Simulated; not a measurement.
**MnS: density-of-states calculation (part 1 of 2)**

System: MnS (P6₃mc, 4 atoms in the cell).
Method: DFT HSE06 form with exact-exchange fraction 0.35, screening 0.3 1/A, scalar-relativistic, plane waves, PAW, spin-polarised.

The structure derives from an entry of the Crystallography Open Database. Figures and captions count atoms from 1; the log counts them from 0 in places.

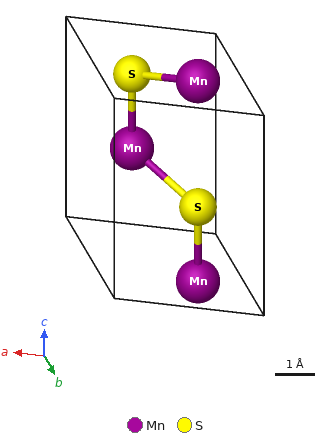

Fig. 1: The structure as given in the input (ball-and-stick view of the cell of the calculation, seen at an oblique angle). An atom can appear more than once, as a periodic image. Near neighbours in the periodic cell (some may lie outside the picture): Mn has 4 S at 2.36 to 2.45 Å; S has 4 Mn at 2.36 to 2.45 Å.

**The input**
```yaml
crystal:
  lattice:
    - [3.999841673, -1.0e-10, 0.0]
    - [-1.9999208364, 3.4639645, 0.0]
    - [0.0, 0.0, 6.3555563023]
  atoms:
    - { symbol: Mn, position: [0.3333333333, 0.6666666667, 0.0070008098], spin: 5.0 }
    - { symbol: Mn, position: [0.6666666667, 0.3333333333, 0.5070001545], spin: -5.0 }
    - { symbol: S, position: [0.3333333333, 0.6666666667, 0.3779995829] }
    - { symbol: S, position: [0.6666666667, 0.3333333333, 0.8779994528] }
basis:
  ecutwfc: 420
  ecutrho_ratio: 4
kpoints:
  mp_grid: { grid: [4, 4, 2] }
hamiltonian:
  xc: { preset: hse06, exx: { coeff: 0.35, omega: 0.3 } }
scf:
  occupations: { method: gaussian, width: 0.05 }
  n_extra_bands: 17
output:
  forces: true
  stress: true
  eigenvalues: true
  populations: true
  dos: { projected: true, de: 0.02 }
magnetization:
  spin_polarized: true
```

Machine: 4 threads of Arm Neoverse V1, 24 GiB of memory available, shared host.

Launched with:
```bash
dft run input.yaml --threads 4 --pin off --max-ram 8192MiB --backend cpu --events-out ev --progress --plain --runs-dir out
```

**Log**
```
Warning: output.stress: scf.convergence.dr2_threshold = 1e-7 eV (the SCF's general default) is looser than the 4e-10 eV advised for a printed stress (1e-10 eV for each atom of the cell: 4). What an SCF threshold leaves in a stress goes as its square root, and in the free energy as the threshold itself, and one threshold admits the most on a small cell: of the crystals measured, under no hybrid functional and no lock of the moments, on runs that ended without the residual-converged pass, on stresses that held no estimate of that error, the worst erred by over 100 MPa in a component at 1e-7 eV an atom and by under 5 at 1e-10. Set scf.convergence.dr2_threshold to 4e-10 eV or tighter. The threshold is an SCF's pass mark: one that does not reach it within its budget of iterations ends unconverged, or closes short of it on a stop that the run arms, and scf.convergence.dr2_threshold's page says what that costs each kind of run
Warning: output.stress: scf.exx.energy_threshold = 1e-6 eV is looser than the 4e-8 eV advised for a stress under a hybrid functional (1e-8 eV for each atom of the cell: 4). Every SCF of the exchange loop can meet its threshold on dr2 while the loop round them stops early: no threshold on dr2 bounds what that leaves in the stress. Set scf.exx.energy_threshold to 4e-8 eV or tighter. The threshold is the loop's pass mark: a loop that does not reach it within its budget of cycles ends unconverged, and scf.exx.energy_threshold's page has the law
scf.n_extra_bands = 17 over 21 filled bands (N_el = 42.0): the run solves 38 bands
Engine: dft, aarch64-unknown-linux-gnu
Pseudopotentials: kind: paw
Pseudopotential: Mn, paw, valence charge 15, recommended cutoff 420 eV (normal), Mn.paw
Pseudopotential: S, paw, valence charge 6, recommended cutoff 420 eV (normal), S.paw
Functional definition: unnamed
  parameter a_1 = 0.35
  parameter omega_1 = 0.3/angstrom
  exchange = pbe_x + (-a_1)*pbe_x_sr(omega_1) + a_1*exact_x_sr(omega_1)
  correlation = pbe_c
Crystal: 4 atoms, lattice volume = 88.058 Å³
Basis set: ecut = 420 eV, 1725 PW (Γ), exchange–correlation on 54×54×90 points (8 copies of the dense FFT grid, shifted against one another)
Bands: 38, of which v1, the nominal top of the filled ones, is band 21 counted from 1 (20 counted from 0)
Symmetry: 6 space group operations
Space group: P3m1 (ITA 156), of the structure as read, at distance tolerance 4.4e-5 Å
Magnetic group: BNS 186.206 (UNI 1436), of the structure as read, at distance tolerance 4.4e-5 Å
k-points: 8 of 32 (time reversal used)
Non-local potential: Mn, projectors of the file, l = 0: 3, l = 1: 2, l = 2: 3, l = 3: 1
Non-local potential: S, projectors of the file, l = 0: 2, l = 1: 2, l = 2: 2
PAW form: soft (Blöchl's): semilocal exchange-correlation on the pseudo side does not see the compensation charge
PAW frozen core: Mn, regenerated for the run's functional, and the local potential with it (the file was generated under x = pbe(κ = 0.804, μ = 0.2195149727645171), c = pbe(β = 0.06672455060314922))
PAW frozen core: S, regenerated for the run's functional, and the local potential with it (the file was generated under x = pbe(κ = 0.804, μ = 0.2195149727645171), c = pbe(β = 0.06672455060314922))
PAW one-centre angular grid: Mn, 590 points (default); XC on 64 Gauss nodes
PAW one-centre angular grid: S, 110 points (default); XC on 64 Gauss nodes
Initial density: superposition of atomic densities (chi_scale 0.1, normalization cell, long waves kept (reshape's long-wave potential 0.00 eV rms))
Starting moments: Σ|m| = 10 μB on 2 of 4 sites
Starting magnetic order: altermagnet, g-wave, bulk spin-momentum locking; spin-degenerate planes through Γ normal to [0 0 1], [1 -1 0], [1 2 0], [2 1 0] of the run's lattice
Initial wavefunctions: pseudopotential atomic-orbital guess
Functional: x = pbe(κ = 0.804, μ = 0.2195149727645171), c = pbe(β = 0.06672455060314922), warm-up for x = pbe(κ = 0.804, μ = 0.2195149727645171) + 0.35 (exact − pbe) at short range (hse, ω = 0.3 Å⁻¹), c = pbe(β = 0.06672455060314922)
iter 1 solved again at ethr=2.93e-2 eV; its pass at ethr=1.00e-1 eV (dr2=1.23e1 eV) is discarded
SCF iter   1: F=—  HF=-9605.206831 eV  |F-HF|=—  |Δ(HF+E_count)|=         —  Δρ=7.07e-2 (↑7.07e-2 ↓7.07e-2)  dr2=1.22e1  dr2_m=1.28e0  M=0.000 μB ∫|m|=8.389 μB  β_m=0.30  ethr=2.93e-2  ⟨swp⟩=2.0  Hψ=3299  notcnv=0
preconditioner: auto → none  [insulator: Δε(μ)=0.558 eV  Ē_g=11.180 eV  σ=0.050 eV  W_gap=1.00  n_scr=22 (ndim 8)  ℏωp=20.2 eV  f_vac=0.004  D(μ)=0.00/eV (n_scr^D=0)]
SCF iter   2: F=—  HF=-9604.050761 eV  |F-HF|=—  |Δ(HF+E_count)|=    1.16e0  Δρ=3.58e-2 (↑3.58e-2 ↓3.58e-2)  dr2=2.07e0  dr2_m=5.70e-1  M=0.000 μB ∫|m|=9.239 μB  β_m=0.30  ethr=2.90e-2  ⟨swp⟩=3.2  Hψ=1470  notcnv=0
iter 3 solved again at ethr=4.70e-4 eV; its pass at ethr=4.94e-3 eV (dr2=1.97e-1 eV) is discarded
SCF iter   3: F=—  HF=-9603.834501 eV  |F-HF|=—  |Δ(HF+E_count)|=   2.16e-1  Δρ=1.75e-2 (↑1.74e-2 ↓1.75e-2)  dr2=1.91e-1  dr2_m=2.02e-1  M=0.000 μB ∫|m|=9.157 μB  β_m=0.30  ethr=4.70e-4  ⟨swp⟩=3.1  Hψ=2606  notcnv=0
SCF iter   4: F=—  HF=-9603.967268 eV  |F-HF|=—  |Δ(HF+E_count)|=   1.33e-1  Δρ=1.29e-2 (↑1.29e-2 ↓1.29e-2)  dr2=1.21e-1  dr2_m=1.11e-1  M=0.000 μB ∫|m|=9.089 μB  β_m=0.30  ethr=4.54e-4  ⟨swp⟩=4.1  Hψ=1720  notcnv=0  defer=1
SCF iter   5: F=—  HF=-9604.055392 eV  |F-HF|=—  |Δ(HF+E_count)|=   8.81e-2  Δρ=1.19e-2 (↑1.18e-2 ↓1.19e-2)  dr2=1.87e-1  dr2_m=7.31e-2  M=0.000 μB ∫|m|=9.189 μB  β_m=1.00  ethr=2.87e-4  ⟨swp⟩=4.1  Hψ=1861  notcnv=0
SCF iter   6: F=—  HF=-9604.094346 eV  |F-HF|=—  |Δ(HF+E_count)|=   3.90e-2  Δρ=1.26e-3 (↑1.26e-3 ↓1.26e-3)  dr2=5.44e-3  dr2_m=2.15e-4  M=0.000 μB ∫|m|=9.186 μB  β_m=1.00  ethr=2.87e-4  ⟨swp⟩=4.0  Hψ=1607  notcnv=0
SCF iter   7: F=—  HF=-9604.090462 eV  |F-HF|=—  |Δ(HF+E_count)|=   3.88e-3  Δρ=3.27e-4 (↑2.76e-4 ↓3.27e-4)  dr2=9.87e-5  dr2_m=4.86e-5  M=0.000 μB ∫|m|=9.173 μB  β_m=0.30  ethr=1.30e-5  ⟨swp⟩=3.2  Hψ=1318  notcnv=0
SCF iter   8: F=—  HF=-9604.089302 eV  |F-HF|=—  |Δ(HF+E_count)|=   1.16e-3  Δρ=3.95e-4 (↑3.95e-4 ↓2.61e-4)  dr2=3.69e-5  dr2_m=8.19e-5  M=0.000 μB ∫|m|=9.169 μB  β_m=0.30  ethr=2.35e-7  ⟨swp⟩=4.1  Hψ=1308  notcnv=0
SCF iter   9: F=—  HF=-9604.088806 eV  |F-HF|=—  |Δ(HF+E_count)|=   4.97e-4  Δρ=3.68e-4 (↑3.47e-4 ↓3.68e-4)  dr2=5.22e-6  dr2_m=1.02e-4  M=0.000 μB ∫|m|=9.166 μB  β_m=0.30  ethr=8.78e-8  ⟨swp⟩=3.5  Hψ=1196  notcnv=0
SCF iter  10: F=—  HF=-9604.088611 eV  |F-HF|=—  |Δ(HF+E_count)|=   1.94e-4  Δρ=3.62e-4 (↑3.62e-4 ↓3.59e-4)  dr2=6.97e-6  dr2_m=1.04e-4  M=0.000 μB ∫|m|=9.164 μB  β_m=0.30  ethr=1.24e-8  ⟨swp⟩=4.0  Hψ=1470  notcnv=0
SCF iter  11: F=—  HF=-9604.088550 eV  |F-HF|=—  |Δ(HF+E_count)|=   6.11e-5  Δρ=3.05e-4 (↑3.05e-4 ↓3.05e-4)  dr2=1.22e-5  dr2_m=7.07e-5  M=0.000 μB ∫|m|=9.162 μB  β_m=0.30  ethr=1.24e-8  ⟨swp⟩=4.0  Hψ=1369  notcnv=0
SCF iter  12: F=—  HF=-9604.088525 eV  |F-HF|=—  |Δ(HF+E_count)|=   2.51e-5  Δρ=2.84e-4 (↑2.84e-4 ↓2.84e-4)  dr2=5.64e-7  dr2_m=6.49e-5  M=0.000 μB ∫|m|=9.161 μB  β_m=0.30  ethr=1.24e-8  ⟨swp⟩=4.0  Hψ=1356  notcnv=0
SCF iter  13: F=—  HF=-9604.088524 eV  |F-HF|=—  |Δ(HF+E_count)|=   1.01e-6  Δρ=2.40e-4 (↑2.40e-4 ↓2.40e-4)  dr2=2.74e-8  dr2_m=4.66e-5  M=0.000 μB ∫|m|=9.160 μB  β_m=0.30  ethr=1.34e-9  ⟨swp⟩=4.2  Hψ=1516  notcnv=0
Mixer restart at iter 13: flushing history
spin-set hold released at iteration 13 (settled: charge residual and site-moment steps within their bounds): the magnetisation degrees of freedom join the quasi-Newton model from the next iteration; the mixer history was flushed
SCF iter  14: F=—  HF=-9604.088528 eV  |F-HF|=—  |Δ(HF+E_count)|=   4.23e-6  Δρ=2.03e-4 (↑2.03e-4 ↓2.03e-4)  dr2=1.85e-7  dr2_m=3.32e-5  M=0.000 μB ∫|m|=9.160 μB  β_m=0.65  ethr=6.53e-11  ⟨swp⟩=5.0  Hψ=1743  notcnv=0
SCF iter  15: F=-9604.088543 eV  HF=-9604.088545 eV  |F-HF|=2.35e-6  |Δ(HF+E_count)|=   1.67e-5  Δρ=4.24e-5 (↑4.24e-5 ↓4.22e-5)  dr2=2.27e-6  dr2_m=9.87e-7  M=0.000 μB ∫|m|=9.158 μB  ethr=6.53e-11  ⟨swp⟩=5.9  Hψ=1974  notcnv=0
SCF 1 stopped early in 15 iterations: F = -9604.088543 eV  dr2 = 2.27e-6
  greatest PAW one-centre occupation: 1.003 electrons in one spin orbital (limit 2), on the Mn atom at site 0 (counted from 0), in its partial waves of l = 1
Initial density: handed on by an earlier stage of this run
Starting moments: Σ|m| = 10 μB on 2 of 4 sites; this step starts from the density that it was given
Initial wavefunctions: those handed on with the density
Functional: x = pbe(κ = 0.804, μ = 0.2195149727645171) + 0.35 (exact − pbe) at short range (hse, ω = 0.3 Å⁻¹), c = pbe(β = 0.06672455060314922)
Exchange kernel: α = 0.3500, screened, ω = 0.3000 Å⁻¹, Wigner–Seitz truncation, v(0) = 501.9005 eV·Å³, q-mesh 4×4×2, nearest image of the exchange supercell L = 12.71 Å, pair-density grid 20×20×30, without the augmentation charges, whose exchange is taken in its separable form by FFT convolution over the k-point mesh (sized by the pseudopotential files, 24×24×45 at the most), smooth part of the exact exchange by density-matrix convolution
Frozen-core exchange: fock
SCF iter   1: F=—  HF=-9606.466719 eV  |F-HF|=—  |Δ(HF+E_count)|=         —  Δρ=1.87e-2 (↑1.87e-2 ↓1.87e-2)  dr2=1.08e-1  dr2_m=2.70e-1  M=0.000 μB ∫|m|=9.642 μB  β_m=0.30  ethr=5.41e-8  ⟨swp⟩=11.1  Hψ=3936  notcnv=0
preconditioner: auto → none  [insulator: Δε(μ)=3.403 eV  Ē_g=13.751 eV  σ=0.050 eV  W_gap=1.00  n_scr=22 (ndim 8)  ℏωp=20.2 eV  f_vac=0.052  D(μ)=0.00/eV (n_scr^D=0)]
SCF iter   2: F=—  HF=-9606.638734 eV  |F-HF|=—  |Δ(HF+E_count)|=   1.72e-1  Δρ=1.71e-2 (↑1.71e-2 ↓1.71e-2)  dr2=4.79e-2  dr2_m=2.23e-1  M=0.000 μB ∫|m|=9.702 μB  β_m=0.65  ethr=5.41e-8  ⟨swp⟩=5.9  Hψ=2598  notcnv=0
SCF iter   3: F=—  HF=-9606.672904 eV  |F-HF|=—  |Δ(HF+E_count)|=   3.42e-2  Δρ=3.47e-3 (↑3.45e-3 ↓3.47e-3)  dr2=2.99e-2  dr2_m=3.16e-4  M=0.000 μB ∫|m|=9.728 μB  β_m=0.62  ethr=5.41e-8  ⟨swp⟩=5.1  Hψ=2676  notcnv=0
SCF iter   4: F=—  HF=-9606.657934 eV  |F-HF|=—  |Δ(HF+E_count)|=   1.50e-2  Δρ=5.62e-4 (↑5.60e-4 ↓5.62e-4)  dr2=1.99e-3  dr2_m=4.48e-6  M=0.000 μB ∫|m|=9.719 μB  β_m=0.65  ethr=5.41e-8  ⟨swp⟩=5.0  Hψ=2427  notcnv=0
SCF iter   5: F=—  HF=-9606.657486 eV  |F-HF|=—  |Δ(HF+E_count)|=   4.49e-4  Δρ=4.33e-4 (↑4.26e-4 ↓4.33e-4)  dr2=3.73e-4  dr2_m=9.15e-5  M=0.000 μB ∫|m|=9.716 μB  β_m=0.59  ethr=5.41e-8  ⟨swp⟩=5.0  Hψ=1903  notcnv=0
SCF iter   6: F=-9606.657310 eV  HF=-9606.657369 eV  |F-HF|=5.88e-5  |Δ(HF+E_count)|=   1.16e-4  Δρ=1.54e-4 (↑1.54e-4 ↓1.50e-4)  dr2=7.49e-5  dr2_m=6.45e-6  M=0.000 μB ∫|m|=9.716 μB  ethr=5.41e-8  ⟨swp⟩=4.0  Hψ=1210  notcnv=0
SCF 2 stopped early in 6 iterations: F = -9606.657310 eV  dr2 = 7.49e-5
  Residual-converged pass: ⟨swp⟩=4.0  Hψ=1338  notcnv=0  max |occ|·‖R‖ = 6.6e-6 eV (tolerance 6.7e-6 eV)  dr2=7.46e-5  dr2_m=6.58e-6  dr2_onsite=7.32e-6  max |Δocc| = 0.0e0
  greatest PAW one-centre occupation: 1.006 electrons in one spin orbital (limit 2), on the Mn atom at site 0 (counted from 0), in its partial waves of l = 1
hybrid outer 1: dexx = +2.234e-1 eV, tail = 1.26e-3 eV
Exchange kernel: α = 0.3500, screened, ω = 0.3000 Å⁻¹, Wigner–Seitz truncation, v(0) = 501.9005 eV·Å³, q-mesh 4×4×2, nearest image of the exchange supercell L = 12.71 Å, pair-density grid 20×20×30, without the augmentation charges, whose exchange is taken in its separable form by FFT convolution over the k-point mesh (sized by the pseudopotential files, 24×24×45 at the most), smooth part of the exact exchange by density-matrix convolution
Frozen-core exchange: fock
```

Timing: the run behind this (4 atoms in its input) needed 31 s (wall time) on 4 threads of Arm Neoverse V1. The machine was shared, and the program was a development build.
